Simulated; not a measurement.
**Geometry relaxation, with input and output: CaO (part 1 of 3)**

CaO (C2/c, 4 atoms in the cell), computed with DFT r2SCAN, scalar-relativistic, plane waves, PAW.

The structure was made by swapping elements on the sites of another compound; it need not be a known phase. The run did not end well. It belongs to a series of runs on one base structure; here: Cu -> Ca on all its sites, cell and atoms relaxed.

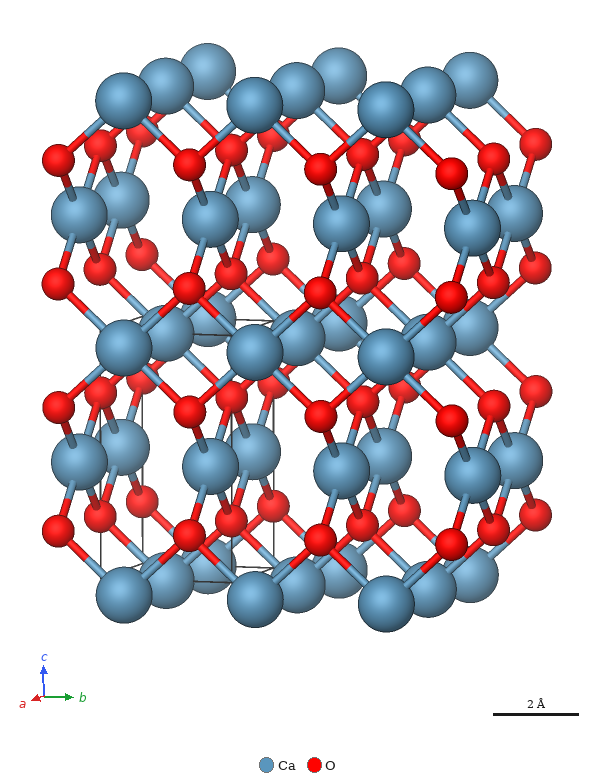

*The structure as given in the input (ball-and-stick view of the cell of the calculation, repeated 2 × 3 × 2, seen slightly off an axis).*

Near neighbours in the crystal (not all of them lie inside the picture): Ca has 4 O at 2.21 Å; O has 4 Ca at 2.21 Å.

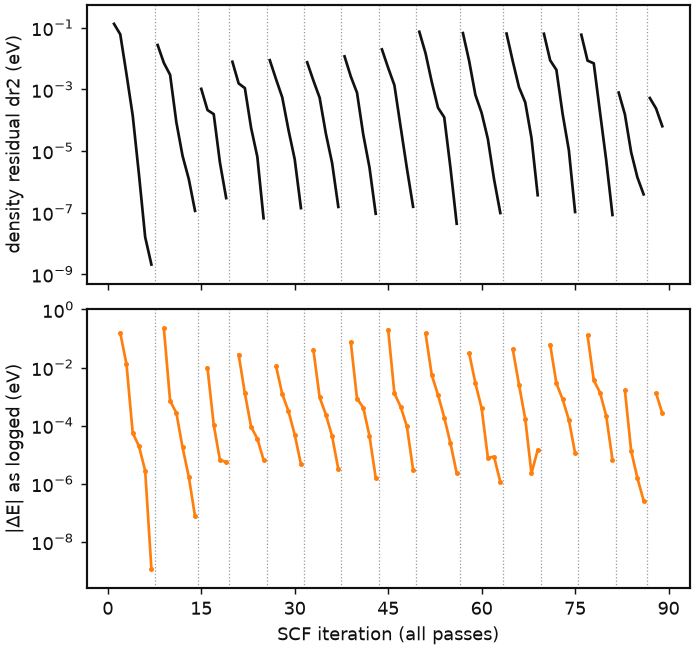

*Convergence of the self-consistent field: density residual dr2 and size of the energy change against the SCF iteration. Dotted lines part the SCF passes that the log prints in full.*

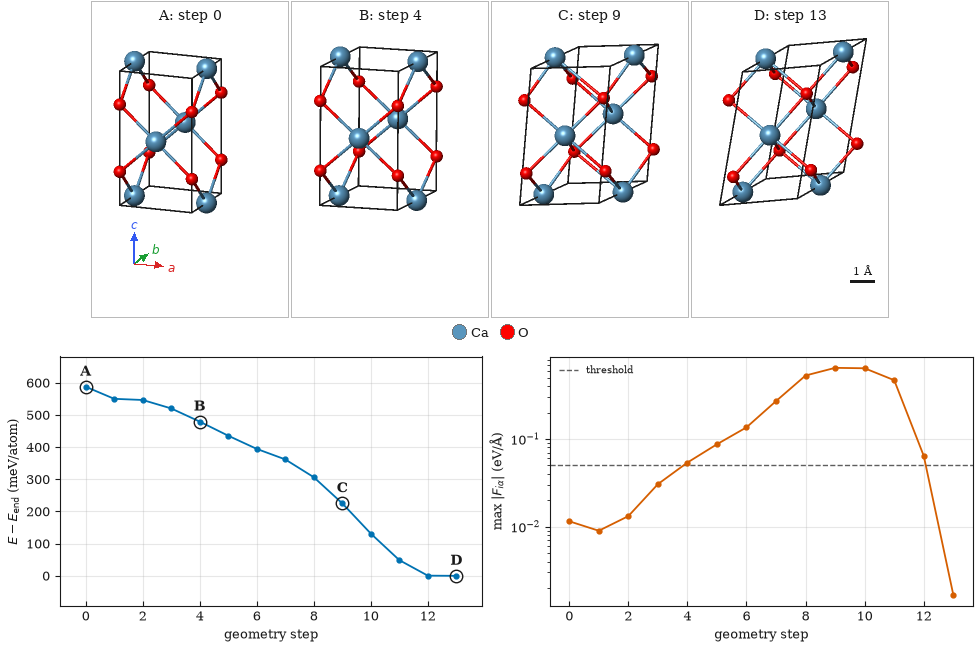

*Frames of the relaxation (ball-and-stick view of the cell of the calculation, seen slightly off an axis) above the curves, on which the letters mark them (the first geometry is step 0 here and step 1 in the log).*

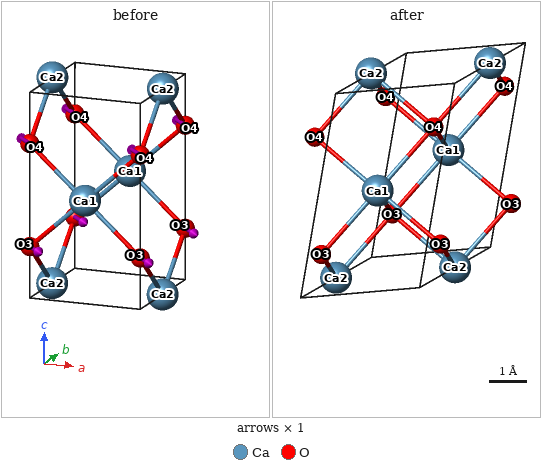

*Before (left) and after (right) the relaxation, at one scale (ball-and-stick view of the cell of the calculation, seen slightly off an axis). The pink arrows give the displacements (without the part carried along by the change of the cell), at true length.*

The run was cut off at its time limit before the program reported convergence, but its last step already meets the force threshold: the largest component is 0.0017 eV/Å against 0.05 eV/Å. The pressure is within 0.09 GPa of its target. After 13 geometry steps the energy has fallen by 588 meV per atom. Largest force component: 0.012 eV/Å at the start, 0.0017 eV/Å at the end. The pressure goes from 8.74 to −0.09 GPa. The largest moves relative to the cell, 0.85 Å, are those of O3 and O4. Ca stays in place. Cell: a = b 3.289 → 3.354 Å (+2.0 %), c 5.919 → 5.856 Å (−1.1 %), α 89.8° → 74.0°, β 89.8° → 74.0°, γ 89.2° → 60.9°. Volume −14.8 %. Among the contacts that change: Ca1–O3 3.936 → 2.402 Å. New near contacts form: Ca1–O3 (3.94 → 2.40 Å), Ca1–O4 (3.94 → 2.40 Å), Ca2–O3 (3.94 → 2.40 Å), Ca2–O4 (3.94 → 2.40 Å). Among the angles that change: Ca1–O4–Ca2 117.5° → 180.0°, Ca1–O4–Ca2 116.7° → 89.8°, Ca1–O4–Ca2 116.1° → 90.5°. The space group (tolerance 0.01 Å) goes from C2/c (No. 15) to C2/m (No. 12). (Atoms are counted from 1 in the order of the input.)

The input that produced these results follows, with the program's output.

**Input**
```yaml
crystal:
  lattice:
    - [3.2889767031, 0.0013959324, -0.0001367406]
    - [0.0460248744, 3.2887418467, 1.118e-07]
    - [0.0197458433, 0.0197092032, 5.9189330309]
  atoms:
    - { symbol: Ca, position: [0.5, 0.0, 0.5] }
    - { symbol: Ca, position: [0.0, 0.5, 0.0] }
    - { symbol: O, position: [0.0015252935, 0.9984057309, 0.2499998059] }
    - { symbol: O, position: [0.9984747065, 0.0015942691, 0.7500001941] }
basis:
  ecutwfc: 500
kpoints:
  mp_grid: { grid: [6, 6, 4] }
hamiltonian:
  xc: r2scan
scf:
  occupations: { method: gaussian, width: 0.1 }
output:
  forces: true
  stress: true
  eigenvalues: true
relax:
  adjacent_minimum: "off"
  f_tol: 0.05
  max_steps: 60
  cell: { stress_tol: 0.5 }
```

Run as:
```bash
dft run input.yaml --threads 1 --pin off --max-ram 2560MiB --backend cpu --events-out ev --progress --plain --runs-dir out
```

**Output**
```
Engine: dft, x86_64-unknown-linux-gnu
Pseudopotentials: kind: paw
Pseudopotential: Ca, paw, valence charge 10, recommended cutoff 500 eV (meta_gga), Ca.paw
Pseudopotential: O, paw, valence charge 6, recommended cutoff 500 eV (meta_gga), O.paw
Functional definition: r2SCAN
  parameter k0 = 0.174
  parameter k1 = 0.065
  parameter a1 = 4.9479
  exchange = r2scan_x(k0 = k0, k1 = k1, a1 = a1)
  correlation = r2scan_c
Crystal: 4 atoms, lattice volume = 64.022 Å³
Basis set: ecut = 500 eV, 1613 PW (Γ), exchange–correlation on 96×96×180 points (64 copies of the dense FFT grid, shifted against one another)
Bands: 20, of which v1, the nominal top of the filled ones, is band 16 counted from 1 (15 counted from 0)
Symmetry: 2 space group operations
Space group: P-1 (ITA 2), of the structure as read, at distance tolerance 4.0e-5 Å
k-points: 76 of 144
Non-local potential: Ca, projectors of the file, l = 0: 3, l = 1: 2, l = 2: 2
Non-local potential: O, projectors of the file, l = 0: 2, l = 1: 2, l = 2: 1
PAW form: soft (Blöchl's): semilocal exchange-correlation on the pseudo side does not see the compensation charge
PAW frozen core: Ca, regenerated for the run's functional (the file was generated under x = pbe(κ = 0.804, μ = 0.2195149727645171), c = pbe(β = 0.06672455060314922))
PAW frozen core: O, regenerated for the run's functional (the file was generated under x = pbe(κ = 0.804, μ = 0.2195149727645171), c = pbe(β = 0.06672455060314922))
PAW one-centre angular grid: Ca, 302 points (default); XC on 160 Gauss nodes
PAW one-centre angular grid: O, 302 points (default); XC on 160 Gauss nodes
Initial density: superposition of atomic densities (neutral atoms: chi_scale 0, normalization atom), corrected by the library's trained network
Initial wavefunctions: pseudopotential atomic-orbital guess
Functional: x = r2scan, c = r2scan; τ floored in thin density (d = 2e-4 eV/Å³)
SCF iter   1: F=—  HF=-4785.616728 eV  |F-HF|=—  |Δ(HF+E_count)|=         —  Δρ=1.24e-2  dr2=1.34e-1  dr2_τ=1.57e-1  ethr=1.77e-3  ⟨swp⟩=6.8  Hψ=8024  notcnv=0
preconditioner: auto → none  [insulator: Δε(μ)=1.735 eV  Ē_g=16.978 eV  σ=0.100 eV  W_gap=1.00  n_scr=16 (ndim 8)  ℏωp=24.6 eV  f_vac=0.041  D(μ)=0.00/eV (n_scr^D=0)  ε∞_Penn≈3.1]
SCF iter   2: F=—  HF=-4785.771529 eV  |F-HF|=—  |Δ(HF+E_count)|=   1.55e-1  Δρ=1.24e-2  dr2=6.14e-2  dr2_τ=1.32e-2  ethr=4.20e-4  ⟨swp⟩=2.8  Hψ=3529  notcnv=0
SCF iter   3: F=—  HF=-4785.758496 eV  |F-HF|=—  |Δ(HF+E_count)|=   1.30e-2  Δρ=2.91e-3  dr2=3.13e-3  dr2_τ=2.79e-4  ethr=1.92e-4  ⟨swp⟩=2.0  Hψ=2422  notcnv=0
SCF iter   4: F=—  HF=-4785.758552 eV  |F-HF|=—  |Δ(HF+E_count)|=   5.54e-5  Δρ=6.83e-4  dr2=1.41e-4  dr2_τ=3.82e-5  ethr=9.78e-6  ⟨swp⟩=3.0  Hψ=3000  notcnv=0
SCF iter   5: F=—  HF=-4785.758571 eV  |F-HF|=—  |Δ(HF+E_count)|=   1.96e-5  Δρ=9.40e-5  dr2=1.74e-6  dr2_τ=4.31e-7  ethr=4.40e-7  ⟨swp⟩=2.0  Hψ=1976  notcnv=0
SCF iter   6: F=—  HF=-4785.758574 eV  |F-HF|=—  |Δ(HF+E_count)|=   2.76e-6  Δρ=6.62e-6  dr2=1.59e-8  dr2_τ=5.55e-9  ethr=3.13e-10  ⟨swp⟩=3.4  Hψ=6694  notcnv=0
SCF iter   7: F=-4785.758574 eV  HF=-4785.758574 eV  |F-HF|=1.16e-9  |Δ(HF+E_count)|=   1.14e-9  Δρ=1.54e-6  dr2=2.04e-9  dr2_τ=2.07e-10  ethr=4.96e-11  ⟨swp⟩=2.0  Hψ=5119  notcnv=0
SCF 1 converged in 7 iterations: F = -4785.758574 eV  dr2 = 2.04e-9
  greatest PAW one-centre occupation: 0.994 electrons in one spin orbital (limit 2), on the Ca atom at site 0 (counted from 0), in its partial waves of l = 0
relax step   1: F+E_penalty+E_count = -4785.75857417 eV  Δ(F+E_penalty+E_count) = +0.000e0 eV  max|allowed force component| = 1.151e-2 eV/Å  Δτ_max = 0.0000 Å  P = +8.737 GPa  Ω = 64.022 Å³  (7 SCF iters, dr2 threshold 1.00e-7 eV, accepted)
Crystal: 4 atoms, lattice volume = 69.589 Å³
Basis set: ecut = 500 eV, 1775 PW (Γ), exchange–correlation on 96×96×180 points (64 copies of the dense FFT grid, shifted against one another)
Initial density: handed on by an earlier stage of this run
Initial wavefunctions: those handed on with the density
iter 1 solved again at ethr=8.88e-5 eV; its pass at ethr=3.10e-3 eV (dr2=2.84e-2 eV) is discarded
SCF iter   1: F=—  HF=-4785.686589 eV  |F-HF|=—  |Δ(HF+E_count)|=         —  Δρ=5.68e-3  dr2=2.76e-2  dr2_τ=1.91e-1  ethr=8.88e-5  ⟨swp⟩=1.0  Hψ=9610  notcnv=0
preconditioner: auto → none  [insulator: Δε(μ)=1.102 eV  Ē_g=16.487 eV  σ=0.100 eV  W_gap=1.00  n_scr=16 (ndim 8)  ℏωp=23.6 eV  f_vac=0.127  D(μ)=0.00/eV (n_scr^D=0)  ε∞_Penn≈3.0]
SCF iter   2: F=—  HF=-4785.909663 eV  |F-HF|=—  |Δ(HF+E_count)|=   2.23e-1  Δρ=3.23e-3  dr2=7.23e-3  dr2_τ=1.09e-3  ethr=8.64e-5  ⟨swp⟩=2.0  Hψ=3040  notcnv=0
SCF iter   3: F=—  HF=-4785.908959 eV  |F-HF|=—  |Δ(HF+E_count)|=   7.05e-4  Δρ=2.03e-3  dr2=2.97e-3  dr2_τ=4.10e-4  ethr=2.26e-5  ⟨swp⟩=2.0  Hψ=2272  notcnv=0
SCF iter   4: F=—  HF=-4785.908684 eV  |F-HF|=—  |Δ(HF+E_count)|=   2.75e-4  Δρ=4.89e-4  dr2=8.61e-5  dr2_τ=1.12e-5  ethr=9.27e-6  ⟨swp⟩=2.0  Hψ=2132  notcnv=0
SCF iter   5: F=—  HF=-4785.908701 eV  |F-HF|=—  |Δ(HF+E_count)|=   1.77e-5  Δρ=1.02e-4  dr2=6.91e-6  dr2_τ=2.01e-6  ethr=2.69e-7  ⟨swp⟩=2.0  Hψ=2717  notcnv=0
SCF iter   6: F=—  HF=-4785.908703 eV  |F-HF|=—  |Δ(HF+E_count)|=   1.72e-6  Δρ=4.06e-5  dr2=1.22e-6  dr2_τ=3.74e-8  ethr=2.16e-8  ⟨swp⟩=2.3  Hψ=2576  notcnv=0
SCF iter   7: F=-4785.908703 eV  HF=-4785.908703 eV  |F-HF|=5.98e-8  |Δ(HF+E_count)|=   7.43e-8  Δρ=1.34e-5  dr2=1.13e-7  dr2_τ=5.36e-9  ethr=1.25e-9  ⟨swp⟩=5.1  Hψ=6307  notcnv=0
SCF 2 converged in 7 iterations: F = -4785.908703 eV  dr2 = 1.13e-7
  greatest PAW one-centre occupation: 0.994 electrons in one spin orbital (limit 2), on the Ca atom at site 1 (counted from 0), in its partial waves of l = 0
relax step   2: F+E_penalty+E_count = -4785.90870322 eV  Δ(F+E_penalty+E_count) = -1.501e-1 eV  max|allowed force component| = 8.973e-3 eV/Å  Δτ_max = 0.0027 Å  P = +0.491 GPa  Ω = 69.589 Å³  energy of the carried Pulay correction = -2.014e-3 eV  (7 SCF iters, dr2 threshold 4.00e-7 eV, accepted)
Crystal: 4 atoms, lattice volume = 69.995 Å³
Basis set: ecut = 500 eV, 1769 PW (Γ), exchange–correlation on 96×96×180 points (64 copies of the dense FFT grid, shifted against one another)
iter 1 solved again at ethr=3.37e-6 eV; its pass at ethr=3.10e-3 eV (dr2=1.08e-3 eV) is discarded
SCF iter   1: F=—  HF=-4785.913274 eV  |F-HF|=—  |Δ(HF+E_count)|=         —  Δρ=1.89e-3  dr2=1.04e-3  dr2_τ=1.25e-2  ethr=3.37e-6  ⟨swp⟩=2.1  Hψ=10733  notcnv=0
preconditioner: auto → none  [insulator: Δε(μ)=1.308 eV  Ē_g=16.633 eV  σ=0.100 eV  W_gap=1.00  n_scr=16 (ndim 8)  ℏωp=23.5 eV  f_vac=0.087  D(μ)=0.00/eV (n_scr^D=0)  ε∞_Penn≈3.0]
SCF iter   2: F=—  HF=-4785.923008 eV  |F-HF|=—  |Δ(HF+E_count)|=   9.73e-3  Δρ=7.93e-4  dr2=2.13e-4  dr2_τ=3.93e-5  ethr=3.24e-6  ⟨swp⟩=2.0  Hψ=3016  notcnv=0
SCF iter   3: F=—  HF=-4785.923116 eV  |F-HF|=—  |Δ(HF+E_count)|=   1.07e-4  Δρ=5.32e-4  dr2=1.57e-4  dr2_τ=2.04e-5  ethr=6.66e-7  ⟨swp⟩=2.0  Hψ=2128  notcnv=0
SCF iter   4: F=—  HF=-4785.923109 eV  |F-HF|=—  |Δ(HF+E_count)|=   6.47e-6  Δρ=1.13e-4  dr2=4.17e-6  dr2_τ=6.48e-7  ethr=4.91e-7  ⟨swp⟩=2.0  Hψ=2128  notcnv=0
SCF iter   5: F=-4785.923115 eV  HF=-4785.923115 eV  |F-HF|=2.88e-7  |Δ(HF+E_count)|=   5.58e-6  Δρ=3.62e-5  dr2=2.94e-7  dr2_τ=4.87e-8  ethr=1.25e-9  ⟨swp⟩=3.1  Hψ=6361  notcnv=0
SCF 3 converged in 5 iterations: F = -4785.923115 eV  dr2 = 2.94e-7
relax step   3: F+E_penalty+E_count = -4785.92311509 eV  Δ(F+E_penalty+E_count) = -1.441e-2 eV  max|allowed force component| = 1.317e-2 eV/Å  Δτ_max = 0.0046 Å  P = -0.210 GPa  Ω = 69.995 Å³  energy of the carried Pulay correction = -2.162e-3 eV  (5 SCF iters, dr2 threshold 4.00e-7 eV, accepted)
Crystal: 4 atoms, lattice volume = 69.763 Å³
Basis set: ecut = 500 eV, 1777 PW (Γ), exchange–correlation on 96×96×180 points (64 copies of the dense FFT grid, shifted against one another)
iter 1 solved again at ethr=2.43e-5 eV; its pass at ethr=3.10e-3 eV (dr2=7.78e-3 eV) is discarded
SCF iter   1: F=—  HF=-4785.999162 eV  |F-HF|=—  |Δ(HF+E_count)|=         —  Δρ=5.65e-3  dr2=7.88e-3  dr2_τ=1.13e-1  ethr=2.43e-5  ⟨swp⟩=1.1  Hψ=10841  notcnv=0
preconditioner: auto → none  [insulator: Δε(μ)=1.397 eV  Ē_g=16.691 eV  σ=0.100 eV  W_gap=1.00  n_scr=16 (ndim 8)  ℏωp=23.5 eV  f_vac=0.075  D(μ)=0.00/eV (n_scr^D=0)  ε∞_Penn≈3.0]
SCF iter   2: F=—  HF=-4786.027094 eV  |F-HF|=—  |Δ(HF+E_count)|=   2.79e-2  Δρ=2.33e-3  dr2=1.56e-3  dr2_τ=3.19e-4  ethr=2.43e-5  ⟨swp⟩=2.0  Hψ=3040  notcnv=0
SCF iter   3: F=—  HF=-4786.028395 eV  |F-HF|=—  |Δ(HF+E_count)|=   1.30e-3  Δρ=1.40e-3  dr2=1.10e-3  dr2_τ=1.41e-4  ethr=4.88e-6  ⟨swp⟩=2.0  Hψ=2128  notcnv=0
SCF iter   4: F=—  HF=-4786.028304 eV  |F-HF|=—  |Δ(HF+E_count)|=   9.04e-5  Δρ=3.63e-4  dr2=5.61e-5  dr2_τ=8.17e-6  ethr=3.44e-6  ⟨swp⟩=2.0  Hψ=2128  notcnv=0
SCF iter   5: F=—  HF=-4786.028340 eV  |F-HF|=—  |Δ(HF+E_count)|=   3.55e-5  Δρ=1.53e-4  dr2=6.48e-6  dr2_τ=7.17e-7  ethr=1.75e-7  ⟨swp⟩=2.0  Hψ=1987  notcnv=0
SCF iter   6: F=-4786.028346 eV  HF=-4786.028346 eV  |F-HF|=2.36e-8  |Δ(HF+E_count)|=   6.59e-6  Δρ=1.16e-5  dr2=6.51e-8  dr2_τ=2.36e-8  ethr=1.25e-9  ⟨swp⟩=3.9  Hψ=7950  notcnv=0
SCF 4 converged in 6 iterations: F = -4786.028346 eV  dr2 = 6.51e-8
relax step   4: F+E_penalty+E_count = -4786.02834634 eV  Δ(F+E_penalty+E_count) = -1.052e-1 eV  max|allowed force component| = 3.048e-2 eV/Å  Δτ_max = 0.0111 Å  P = -0.827 GPa  Ω = 69.763 Å³  energy of the carried Pulay correction = -2.080e-3 eV  (6 SCF iters, dr2 threshold 4.00e-7 eV, accepted)
Crystal: 4 atoms, lattice volume = 68.947 Å³
Basis set: ecut = 500 eV, 1753 PW (Γ), exchange–correlation on 96×96×180 points (64 copies of the dense FFT grid, shifted against one another)
iter 1 solved again at ethr=2.74e-5 eV; its pass at ethr=3.10e-3 eV (dr2=8.78e-3 eV) is discarded
```

Time and hardware: the r2SCAN cell relaxation behind this (4 atoms in its input) was stopped at its time limit after 4.2 min of wall time on one thread of Intel Xeon Platinum 8259CL (Skylake/Cascade Lake), with a peak memory of 0.57 GiB. The host was shared with other jobs. The program was a development build.
